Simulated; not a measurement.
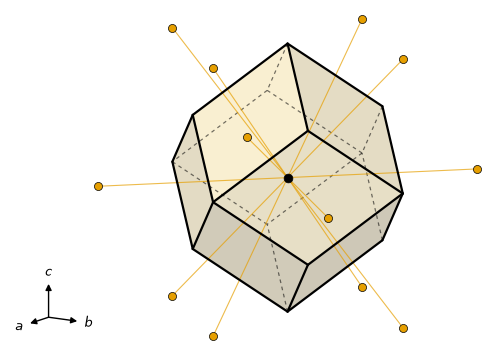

For CdF2, a calculation's input that goes back to an entry of the Crystallography Open Database (an earlier step may have relaxed or displaced it): the Wigner–Seitz cell of the crystal's lattice, with lines to the lattice points that define its faces. Geometry calculated from the standardised cell; symmetry tolerance 0.002 Å.

a = 5.427 Å, b = 5.427 Å, c = 5.427 Å, α = 90.00°, β = 90.00°, γ = 90.00°; lattice centring F.

### Which of Fedorov's five parallelohedra is it?

A rhombic dodecahedron: 12 faces (12 with 4 edges), 24 edges, 14 vertices. Its volume is that of the primitive cell, 40.0 Å³.

### Which lattice vectors do the faces bisect?

```json
{"example": "1/2 a + 1/2 b", "length (Å)": "3.84", "faces": "12", "edges of each": "4", "area (Å²)": "5.2"}
```

Cost: the PBE single point behind this (3 atoms in its input) took 1.5 s on 4 threads of Intel Xeon at 2.5 GHz (Skylake/Cascade Lake), with a peak memory of 0.32 GiB. The host was shared, so the time is rough. The program was a development build.
